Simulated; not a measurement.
# Al$_{24}$SiH$_{2}$N$_{24}$Cl$_{2}$: single-point calculation (part 1 of 2)

Al$_{24}$SiH$_{2}$N$_{24}$Cl$_{2}$ (slab, 53 atoms in the cell), computed with DFT PBE+D3(BJ), scalar-relativistic, plane waves, PAW, no spin polarisation.

The structure derives from an entry of the Crystallography Open Database. It belongs to a series of runs on one base structure; here: the whole at its places in the relaxed adsorbed structure.

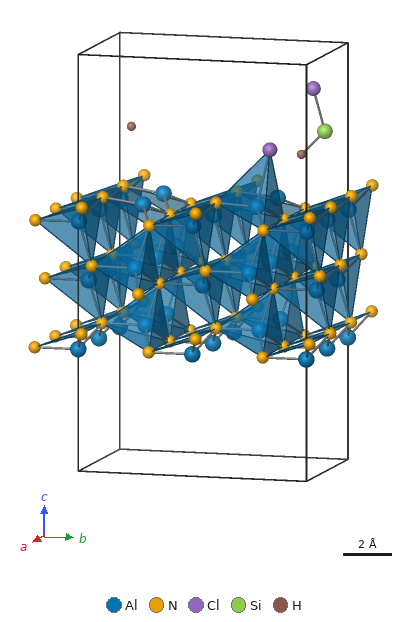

Fig. 1: The input geometry (polyhedral view of the cell of the calculation, with the vacuum cut short, seen slightly off an axis; polyhedra are completed across the faces of the cell).

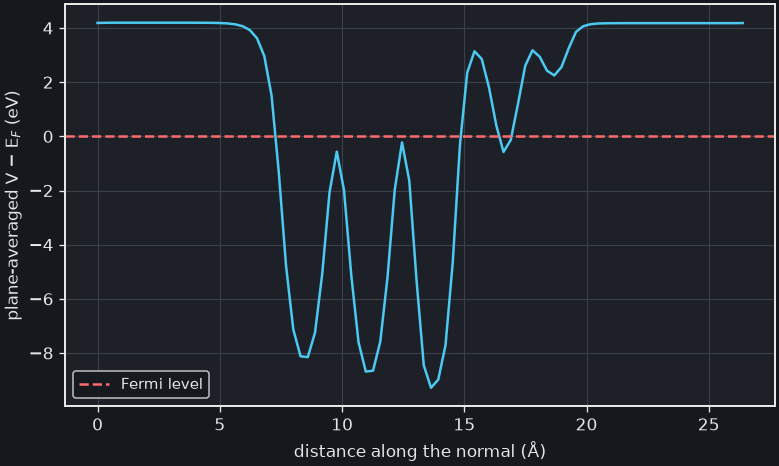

Fig. 2: Plane average of the electrostatic potential energy of an electron across the cell, from the Fermi level. The vacuum level lies 4.18 eV above the Fermi level.

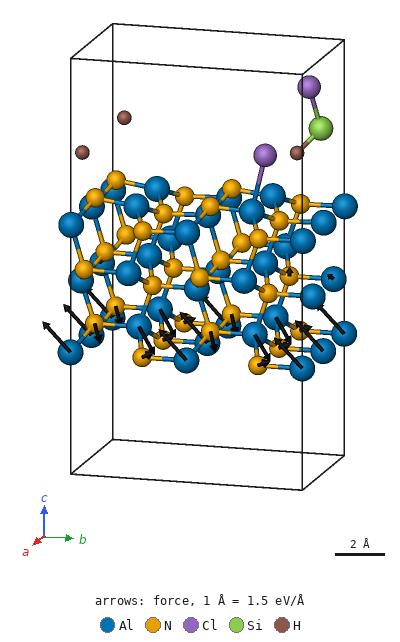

Fig. 3: Forces on the atoms as black arrows (ball-and-stick view of the cell of the calculation, with the vacuum cut short, seen slightly off an axis); the smallest are left out. The largest act on Al1, Al3 (2.61 eV/Å); Al2, Al4 (2.60 eV/Å); Al9, Al11 (2.04 eV/Å); Al10 (1.95 eV/Å), among others. Atoms are counted from 1 in the order of the input and aren't labelled in the picture. The geometry is not a stationary point of this energy.

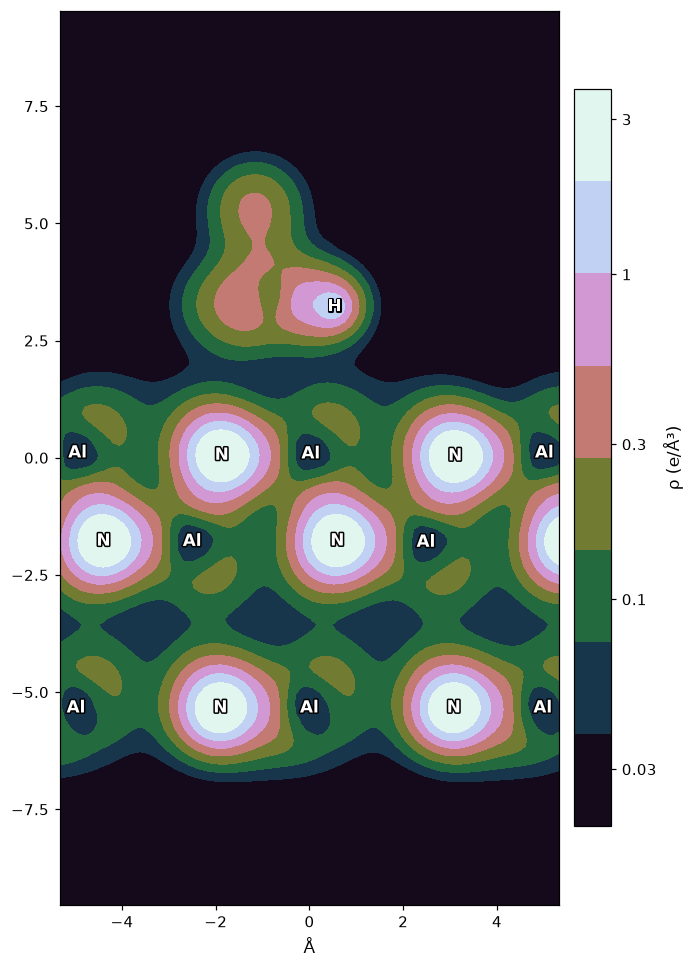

Fig. 4: Valence charge density (pseudo) on the (100) plane of the calculation cell, a cut from vacuum to vacuum. Atoms in the plane: Al, N and H. Al–N (1.91 Å): ρ is about 0.65 e/Å³ halfway. The density dies away to nearly zero in the vacuum. In a PAW calculation such maps are meaningful between the atoms, not at the nuclei.

The input and output of the run follow.

**The input**
```yaml
crystal:
  lattice:
    - [6.2188310381, 0.0, 0.0]
    - [0.0, 9.95756912, 0.0]
    - [0.0, 0.0, 26.6846766044]
  atoms:
    - { symbol: Al, position: [0.5, 0.9992212452, 0.2997975249] }
    - { symbol: Al, position: [0.5, 0.4992212452, 0.2997975249] }
    - { symbol: Al, position: [0.0, 0.9992212452, 0.2997975249] }
    - { symbol: Al, position: [0.0, 0.4992212452, 0.2997975249] }
    - { symbol: "N", position: [0.5, 0.3082787548, 0.2997975249] }
    - { symbol: "N", position: [0.5, 0.8082787548, 0.2997975249] }
    - { symbol: "N", position: [0.0, 0.3082787548, 0.2997975249] }
    - { symbol: "N", position: [0.0, 0.8082787548, 0.2997975249] }
    - { symbol: Al, position: [0.75, 0.2492212452, 0.3334352174] }
    - { symbol: Al, position: [0.75, 0.7492212452, 0.3334352174] }
    - { symbol: Al, position: [0.25, 0.2492212452, 0.3334352174] }
    - { symbol: Al, position: [0.25, 0.7492212452, 0.3334352174] }
    - { symbol: "N", position: [0.75, 0.0582787548, 0.3334352174] }
    - { symbol: "N", position: [0.75, 0.5582787548, 0.3334352174] }
    - { symbol: "N", position: [0.25, 0.0582787548, 0.3334352174] }
    - { symbol: "N", position: [0.25, 0.5582787548, 0.3334352174] }
    - { symbol: Al, position: [0.75, 0.9992212452, 0.4007106022] }
    - { symbol: Al, position: [0.75, 0.4992212452, 0.4007106022] }
    - { symbol: Al, position: [0.25, 0.9992212452, 0.4007106022] }
    - { symbol: Al, position: [0.25, 0.4992212452, 0.4007106022] }
    - { symbol: "N", position: [0.75, 0.3082787548, 0.4007106022] }
    - { symbol: "N", position: [0.75, 0.8082787548, 0.4007106022] }
    - { symbol: "N", position: [0.25, 0.3082787548, 0.4007106022] }
    - { symbol: "N", position: [0.25, 0.8082787548, 0.4007106022] }
    - { symbol: Al, position: [2.62297e-05, 0.2490024763, 0.4322660364] }
    - { symbol: Al, position: [-0.0006533167, 0.7481374389, 0.432971155] }
    - { symbol: Al, position: [0.4999767331, 0.2482851065, 0.4323549294] }
    - { symbol: Al, position: [0.5007088145, 0.7485968113, 0.4332436566] }
    - { symbol: "N", position: [0.0001597615, 0.0588128936, 0.4332557789] }
    - { symbol: "N", position: [0.0001649995, 0.5578991537, 0.4331251585] }
    - { symbol: "N", position: [0.4998960567, 0.0579932474, 0.4338352255] }
    - { symbol: "N", position: [0.4997403018, 0.5581980116, 0.4331556115] }
    - { symbol: Al, position: [-0.0006339573, 1.0021985494, 0.5029137066] }
    - { symbol: Al, position: [-0.0005983078, 0.502639832, 0.5036791165] }
    - { symbol: Al, position: [0.5010240696, 1.0013484269, 0.5045589363] }
    - { symbol: Al, position: [0.5001278485, 0.5027061016, 0.5036709547] }
    - { symbol: "N", position: [0.0006630436, 0.3112483146, 0.5012371631] }
    - { symbol: "N", position: [-0.0012047037, 0.8111935697, 0.5017697629] }
    - { symbol: "N", position: [0.499380115, 0.3110139886, 0.5013060864] }
    - { symbol: "N", position: [0.5017995916, 0.810844021, 0.50264912] }
    - { symbol: Al, position: [0.2498978048, 0.2367746591, 0.5248279524] }
    - { symbol: Al, position: [0.2495330079, 0.7366878173, 0.52620969] }
    - { symbol: Al, position: [0.7501844402, 0.2379951833, 0.5249461937] }
    - { symbol: Al, position: [0.7513273979, 0.7366491296, 0.5293058215] }
    - { symbol: "N", position: [0.2487939851, 0.0599549671, 0.5342494797] }
    - { symbol: "N", position: [0.2496730192, 0.5595132508, 0.5332174406] }
    - { symbol: "N", position: [0.751759757, 0.0614242222, 0.5338557932] }
    - { symbol: "N", position: [0.7497061787, 0.5579886831, 0.5328132175] }
    - { symbol: Cl, position: [-0.2197791097, 0.7994100891, 0.6221004299] }
    - { symbol: Si, position: [0.0684478775, 0.9113921737, 0.6285490389] }
    - { symbol: Cl, position: [0.181480684, 0.8810033644, 0.6999236249] }
    - { symbol: H, position: [0.2228614289, 0.8361726583, 0.5959759677] }
    - { symbol: H, position: [0.0170121238, 1.0533580452, 0.6206001541] }
basis:
  ecutwfc: 420
kpoints:
  mp_grid: { grid: [3, 2, 1] }
hamiltonian:
  xc: pbe
  dispersion: d3bj
scf:
  occupations: { method: gaussian, width: 0.05 }
output:
  forces: true
  eigenvalues: true
  write_density: true
  volumetric_format: npy
efield:
  axis: 3
  dipole_correction: true
  ramp_width: 0.04
```

Command:
```bash
dft run input.yaml --threads 4 --pin off --max-ram 10240MiB --backend cpu --events-out ev --progress --plain --runs-dir out
```

**Output**
```
Engine: dft, x86_64-unknown-linux-gnu
Pseudopotentials: kind: paw
Pseudopotential: Al, paw, valence charge 3, recommended cutoff 420 eV (normal), Al.paw
Pseudopotential: N, paw, valence charge 5, recommended cutoff 420 eV (normal), N.paw
Pseudopotential: Cl, paw, valence charge 7, recommended cutoff 420 eV (normal), Cl.paw
Pseudopotential: Si, paw, valence charge 4, recommended cutoff 420 eV (normal), Si.paw
Pseudopotential: H, paw, valence charge 1, recommended cutoff 420 eV (normal), H.paw
Functional definition: PBE
  parameter kappa = 0.804
  parameter beta = 0.06672455060314922
  exchange = pbe_x(kappa = kappa, mu = beta*pi^2/3)
  correlation = pbe_c(beta = beta)
Crystal: 53 atoms, lattice volume = 1652.434 Å³
Basis set: ecut = 420 eV, 32377 PW (Γ), exchange–correlation on 90×144×360 points (8 copies of the dense FFT grid, shifted against one another)
Bands: 159, of which v1, the nominal top of the filled ones, is band 106 counted from 1 (105 counted from 0)
Symmetry: 1 space group operations
Space group: P1 (ITA 1), of the structure as read, at distance tolerance 1.2e-4 Å
k-points: 4 of 6 (time reversal used)
Non-local potential: Al, projectors of the file, l = 0: 2, l = 1: 2, l = 2: 1
Non-local potential: N, projectors of the file, l = 0: 2, l = 1: 2, l = 2: 1
Non-local potential: Cl, projectors of the file, l = 0: 2, l = 1: 2, l = 2: 2
Non-local potential: Si, projectors of the file, l = 0: 2, l = 1: 2, l = 2: 2
Non-local potential: H, projectors of the file, l = 0: 2, l = 1: 1
PAW form: soft (Blöchl's): semilocal exchange-correlation on the pseudo side does not see the compensation charge
PAW one-centre angular grid: Al, 110 points (default); XC on 64 Gauss nodes
PAW one-centre angular grid: N, 110 points (default); XC on 64 Gauss nodes
PAW one-centre angular grid: Cl, 110 points (default); XC on 64 Gauss nodes
PAW one-centre angular grid: Si, 110 points (default); XC on 64 Gauss nodes
PAW one-centre angular grid: H, 110 points (default); XC on 64 Gauss nodes
Initial density: superposition of atomic densities (neutral atoms: chi_scale 0, normalization atom), corrected by the library's trained network
Initial wavefunctions: pseudopotential atomic-orbital guess
Functional: x = pbe(κ = 0.804, μ = 0.2195149727645171), c = pbe(β = 0.06672455060314922)
SCF iter   1: F=—  HF=-25003.676197 eV  |F-HF|=—  |Δ(HF+E_count)|=         —  Δρ=1.55e-3  dr2=6.68e-2  ethr=1.77e-3  p=-0.094 e·Å  D=-1.03e-2 V/Å  ΔV_dip=0.28 eV  dr2_dipole=7.56e-3  V_vac-E_F(+/−)=4.40/4.12 eV  ⟨swp⟩=7.5  Hψ=3406  notcnv=0  defer=161
efield: sawtooth ramp at fractional position 0.9799 (placed from the atoms, in the widest stretch of the axis that holds none; the zero of the levels goes with the place), width 0.0400; the density the first Hamiltonian is built on has a dipole p = -0.094 e·Å; the dipole correction subtracts the counter field D = -1.03e-2 V/Å, which shifts the + side's vacuum level by +0.28 eV against the − side's; the planar-averaged density in the ramp window peaks in size at 5.2e-6 e/Å³
preconditioner: auto → Resta (q_TF=auto, 1.938 Å⁻¹)  ε∞=2.3  [insulator: Δε(μ)=1.475 eV  Ē_g=11.545 eV  σ=0.050 eV  W_gap=1.00  n_scr=196 (ndim 8)  ℏωp=13.3 eV  f_vac=0.579  D(μ)=0.00/eV (n_scr^D=0)  ε∞_Penn≈2.3  vacuum switching on, ρ_ref=9.7e-3 e/Å³]
SCF iter   2: F=—  HF=-25003.672258 eV  |F-HF|=—  |Δ(HF+E_count)|=   3.94e-3  Δρ=8.65e-4  dr2=1.37e-2  ethr=3.15e-5  p=-0.001 e·Å  D=-8.56e-5 V/Å  ΔV_dip=0.00 eV  dr2_dipole=6.47e-5  V_vac-E_F(+/−)=4.21/4.21 eV  ⟨swp⟩=2.0  Hψ=1192  notcnv=0  defer=176
SCF iter   3: F=—  HF=-25003.674256 eV  |F-HF|=—  |Δ(HF+E_count)|=   2.00e-3  Δρ=5.06e-4  dr2=4.45e-3  ethr=6.46e-6  p=-0.004 e·Å  D=-3.91e-4 V/Å  ΔV_dip=0.01 eV  dr2_dipole=1.26e-5  V_vac-E_F(+/−)=4.19/4.18 eV  ⟨swp⟩=2.0  Hψ=799  notcnv=0  defer=176
SCF iter   4: F=—  HF=-25003.675202 eV  |F-HF|=—  |Δ(HF+E_count)|=   9.45e-4  Δρ=2.16e-4  dr2=9.48e-4  ethr=2.10e-6  p=0.001 e·Å  D=1.30e-4 V/Å  ΔV_dip=-0.00 eV  dr2_dipole=2.26e-5  V_vac-E_F(+/−)=4.19/4.20 eV  ⟨swp⟩=2.0  Hψ=800  notcnv=0  defer=176
SCF iter   5: F=—  HF=-25003.675329 eV  |F-HF|=—  |Δ(HF+E_count)|=   1.28e-4  Δρ=5.87e-5  dr2=5.34e-5  ethr=4.47e-7  p=0.007 e·Å  D=7.19e-4 V/Å  ΔV_dip=-0.02 eV  dr2_dipole=1.22e-6  V_vac-E_F(+/−)=4.18/4.20 eV  ⟨swp⟩=2.0  Hψ=856  notcnv=0  defer=176
SCF iter   6: F=—  HF=-25003.673210 eV  |F-HF|=—  |Δ(HF+E_count)|=   2.12e-3  Δρ=2.32e-5  dr2=8.71e-6  ethr=2.52e-8  p=0.006 e·Å  D=6.33e-4 V/Å  ΔV_dip=-0.02 eV  dr2_dipole=6.83e-8  V_vac-E_F(+/−)=4.18/4.20 eV  ⟨swp⟩=2.2  Hψ=885  notcnv=0  defer=176
SCF iter   7: F=—  HF=-25003.673213 eV  |F-HF|=—  |Δ(HF+E_count)|=   3.37e-6  Δρ=9.53e-6  dr2=1.51e-6  ethr=4.11e-9  p=0.006 e·Å  D=6.51e-4 V/Å  ΔV_dip=-0.02 eV  dr2_dipole=8.60e-9  V_vac-E_F(+/−)=4.18/4.20 eV  ⟨swp⟩=2.2  Hψ=807  notcnv=0  defer=176
SCF iter   8: F=—  HF=-25003.673214 eV  |F-HF|=—  |Δ(HF+E_count)|=   1.07e-6  Δρ=3.66e-6  dr2=2.43e-7  ethr=7.11e-10  p=0.006 e·Å  D=6.47e-4 V/Å  ΔV_dip=-0.02 eV  dr2_dipole=2.93e-9  V_vac-E_F(+/−)=4.18/4.20 eV  ⟨swp⟩=2.5  Hψ=809  notcnv=0  defer=176
SCF iter   9: F=-25003.673215 eV  HF=-25003.673215 eV  |F-HF|=1.43e-8  |Δ(HF+E_count)|=   1.49e-7  Δρ=1.34e-6  dr2=3.01e-8  ethr=4.72e-11  p=0.006 e·Å  D=6.40e-4 V/Å  ΔV_dip=-0.02 eV  dr2_dipole=1.04e-10  V_vac-E_F(+/−)=4.18/4.20 eV  ⟨swp⟩=32.5  Hψ=5772  notcnv=0
SCF 1 converged in 9 iterations: F = -25003.673215 eV  dr2 = 3.01e-8
  greatest PAW one-centre occupation: 0.910 electrons in one spin orbital (limit 2), on the Cl atom at site 50 (counted from 0), in its partial waves of l = 0
SCF converged after 9 iterations
Free energy (F): -25003.673215 eV
Harris-Foulkes:  -25003.673215 eV  (|F-HF|=1.43e-8)
Internal energy: -25003.673215 eV  (E = F + TS)
E sigma→0 (E₀):  -25003.673215 eV
Fermi energy:    0.086978 eV
Dipole field:    D = 0.000635 V/Å  (p = 0.005802 e·Å, saw-weighted, corrected)
Work function:   Φ+ = 4.1790 eV   Φ− = 4.1960 eV
Levels:          The Fermi level and band energies are counted from a zero that moves with the ramp; work functions are not
--- Per-component energies (eV) ---
  E_band       = -1358.044642
  E_kinetic    = 4179.322897
  E_local      = -127529.009793  (includes V_loc(G=0)·N_el)
  E_nonlocal   = 1420.112244
  E_hartree    = 62003.222105
  E_xc         = -2715.142228
  E_vxc        = -2882.477206  (∫ρ·V_xc dr)
  E_paw        = -16113.243185  (= ΣΔE_a)
  E_vpaw       = -552.659867  (= ΣTr[D̂ρ^β])
  E_aug_tail   = -0.000025  (compensation charges beyond the density's cutoff)
  E_efield     = 0.000002  (sawtooth field / dipole correction)
  E_vefield    = 0.219982  (∫n·V_field dr)
  E_ewald      = 53761.435829
  E_disp       = -10.371060  (pairwise vdW)
  E_smearing   = -0.000000  (= −TS)
  E_closure    = -0.000000  (closes the sum)
  Σ components = -25003.673215   (vs F -25003.673215, Δ=0.00e0)
```

The PBE+D3(BJ) single point behind this (53 atoms in its input) needed 26 s on 4 threads of Intel Xeon 6975P-C (Granite Rapids), with a peak memory of 4 GiB. The host was shared, and the program was a development build.
